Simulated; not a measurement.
## Energy of SnS2 along an even scaling of the cell

System: SnS2 (P-3m1, 3 atoms in the cell).
Method: Kohn-Sham DFT of a periodic cell, r2SCAN, built-in PAW, no spin polarisation.

The 6 runs differ only in the geometry, by an even scaling of the cell at fixed fractional positions. The structure derives from an entry of the Crystallography Open Database.

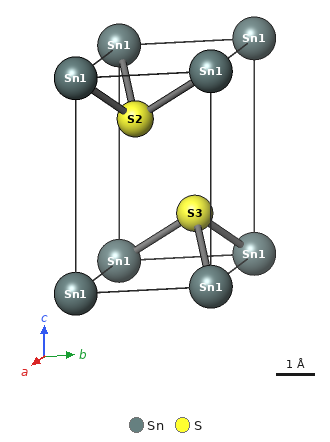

Figure 1. The structure of run 4 (ball-and-stick view of the cell of the calculation, seen slightly off an axis; atoms are numbered from 1 in the order of the input).

### Input of run 4
```yaml
crystal:
  lattice:
    - [3.6631000401, 0.0, 0.0]
    - [-1.83155002, 3.1723376913, 0.0]
    - [0.0, 0.0, 5.9068620597]
  atoms:
    - { symbol: Sn, position: [0.0, 0.0, 0.0] }
    - { symbol: S, position: [0.6666666667, 0.3333333333, 0.75] }
    - { symbol: S, position: [0.3333333333, 0.6666666667, 0.25] }
hamiltonian:
  xc: r2scan
  pseudopotentials: { kind: paw }
kpoints:
  mp_grid: { grid: [8, 8, 5] }
scf:
  occupations: { method: fermi_dirac, width: 0.05 }
output:
  forces: true
  stress: true
  eigenvalues: true
```

Command:
```bash
dft run input.yaml --threads 2 --pin off --max-ram 5632MiB --backend cpu --events-out ev --progress --plain --runs-dir out
```

Lattice vectors (Å) and fractional positions of run 4:
```
   3.663100    0.000000    0.000000
  -1.831550    3.172338    0.000000
   0.000000    0.000000    5.906862
Sn  0.000000  0.000000  0.000000
S   0.666667  0.333333  0.750000
S   0.333333  0.666667  0.250000
```

Run 5 differs from it as follows:
```diff
-    - [3.6631000401, 0.0, 0.0]
-    - [-1.83155002, 3.1723376913, 0.0]
-    - [0.0, 0.0, 5.9068620597]
+    - [3.6868870705, 0.0, 0.0]
+    - [-1.8434435353, 3.192937864, 0.0]
+    - [0.0, 0.0, 5.9452193816]
```

### Results, with one run withheld

| run | volume per atom (Å³) | free energy per atom, from the lowest run given (meV) | pressure (GPa) | gap on the mesh (eV) |
| --- | --- | --- | --- | --- |
| 1 | 21.086 | 46.89 | 8.66 | 1.94 |
| 2 | 21.983 | 11.83 | 4.03 | 1.83 |
| 3 | 22.432 | 3.33 | 2.08 | 1.78 |
| 4 | 22.880 | 0.00 | 0.33 | 1.73 |
| 5 | 23.329 | ? | ? | ? |
| 6 | 23.778 | 6.74 | −2.63 | 1.63 |

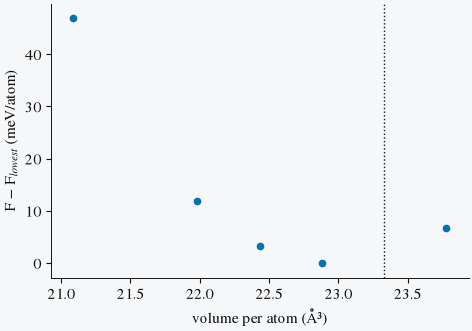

Figure 2. Free energy per atom of the runs given; the dotted line marks run 5.

Estimate the energy of run 5 from the others.

A cubic polynomial in V^(−2/3) (the Birch–Murnaghan form), fitted to the 5 runs given, misses them by under 0.01 meV per atom. With x = V^(−2/3) − 0.12584 Å⁻², it reads F = 3.7363 + 3672.2 x + 8.8603e+05 x² + 2.58e+06 x³ (meV per atom). At run 5 it gives 1.30 meV per atom, and the run itself gives 1.30. The slope of the fit gives a pressure −dF/dV of −1.23 GPa there, and the run prints −1.23 GPa. The fit has its minimum at 22.972 Å³ per atom, where V d²F/dV² gives 82.6 GPa. Cell shape and fractional positions are held, so this is the stiffness under even scaling; the relaxed bulk modulus wasn't computed and can be far lower in a crystal of layers, chains or molecules like this one. The gap on the mesh goes, without turning, from 1.94 eV in run 1 to 1.63 eV in run 6; run 5 has 1.68 eV. These are gaps of this functional on this mesh, which can miss the band edges; they aren't the measured gap.

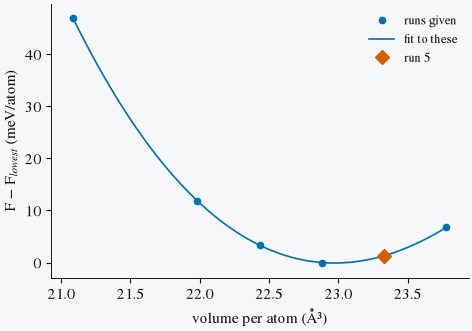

Figure 3. The fit and the withheld run.

### Output, shortened to warnings, some set-up lines, iterations and results (run 5)
```
Basis set: ecut = 500 eV, 1785 PW (Γ), exchange–correlation on 108×108×180 points (64 copies of the dense FFT grid, shifted against one another)
Symmetry: 12 space group operations
k-points: 40 of 320
Initial density: superposition of atomic densities (neutral atoms: chi_scale 0, normalization atom), corrected by the library's trained network
[...]
SCF iter   1: F=—  HF=-7851.699481 eV  |F-HF|=—  |Δ(HF+E_count)|=         —  Δρ=6.31e-3  dr2=1.99e-2  dr2_τ=1.54e-2  ethr=1.77e-3  ⟨swp⟩=6.2  Hψ=4008  notcnv=0
SCF iter   2: F=—  HF=-7851.723991 eV  |F-HF|=—  |Δ(HF+E_count)|=   2.45e-2  Δρ=3.42e-3  dr2=5.67e-3  dr2_τ=6.74e-5  ethr=7.66e-5  ⟨swp⟩=2.8  Hψ=1617  notcnv=0
SCF iter   3: F=—  HF=-7851.723587 eV  |F-HF|=—  |Δ(HF+E_count)|=   4.04e-4  Δρ=5.12e-4  dr2=1.13e-4  dr2_τ=1.12e-5  ethr=2.18e-5  ⟨swp⟩=2.5  Hψ=996  notcnv=0
SCF iter   4: F=—  HF=-7851.723556 eV  |F-HF|=—  |Δ(HF+E_count)|=   3.03e-5  Δρ=1.03e-4  dr2=5.75e-6  dr2_τ=6.88e-7  ethr=4.34e-7  ⟨swp⟩=2.0  Hψ=1109  notcnv=0
SCF iter   5: F=—  HF=-7851.723561 eV  |F-HF|=—  |Δ(HF+E_count)|=   4.96e-6  Δρ=3.60e-5  dr2=6.53e-7  dr2_τ=1.99e-8  ethr=2.21e-8  ⟨swp⟩=2.0  Hψ=916  notcnv=0
SCF iter   6: F=-7851.723562 eV  HF=-7851.723562 eV  |F-HF|=2.51e-8  |Δ(HF+E_count)|=   6.42e-7  Δρ=7.35e-6  dr2=6.47e-8  dr2_τ=3.24e-9  ethr=3.85e-10  ⟨swp⟩=6.6  Hψ=3469  …
SCF 1 converged in 6 iterations: F = -7851.723562 eV  dr2 = 6.47e-8
SCF converged after 6 iterations
Free energy (F): -7851.723562 eV
Harris-Foulkes:  -7851.723562 eV  (|F-HF|=2.51e-8)
Internal energy: -7851.723562 eV  (E = F + TS)
E sigma→0 (E₀):  -7851.723562 eV
Fermi energy:    6.731208 eV
--- Per-component energies (eV) ---
  E_band       = -143.872271
  E_kinetic    = 398.518742
  E_local      = -1605.769045  (includes V_loc(G=0)·N_el)
  E_nonlocal   = 26.034447
  E_hartree    = 848.149713
  E_xc         = -555.154962
  E_vxc        = -289.498062  (∫ρ·V_xc dr)
  E_paw        = -5385.137470  (= ΣΔE_a)
  E_vpaw       = -384.578519  (= ΣTr[D̂ρ^β])
  E_aug_tail   = 0.000001  (compensation charges beyond the density's cutoff)
  E_vtau       = 15.112951  (kinetic-family band-sum trace: ∫τ·v_τ [+ j·A + Jᵃ·Aᵃ] dr)
  E_ewald      = -1578.880775
  E_core_change = 0.515786  (= ΣΔE_core)
  E_smearing   = -0.000000  (= −TS)
  E_closure    = 0.000000  (closes the sum)
  Σ components = -7851.723562   (vs F -7851.723562, Δ=0.00e0)
--- Forces (eV/Å), atoms counted from 1 ---
  atom   1  Sn    -0.00000000     0.00000000     0.00000000
  atom   2  S      0.00000000     0.00000000     0.38838799
  atom   3  S     -0.00000000    -0.00000000    -0.38838799
  max |Σ_I F_I| component: 1.11e-16 eV/Å
--- Stress (GPa, compression-positive) ---
       -1.158386       0.000000       0.000000
        0.000000      -1.158386      -0.000000
        0.000000      -0.000000      -1.378307
  P = ⅓ Tr σ = -1.2317 GPa (-12.317 kbar)
```

Time and hardware: 6 timed runs behind this (r2SCAN single point; inputs of 3 atoms) needed 2.2 to 2.4 s of wall time each (median 2.2 s), on 2 threads of Intel Xeon Platinum 8488C (Sapphire Rapids). The hosts were shared with other jobs. The program was a development build.
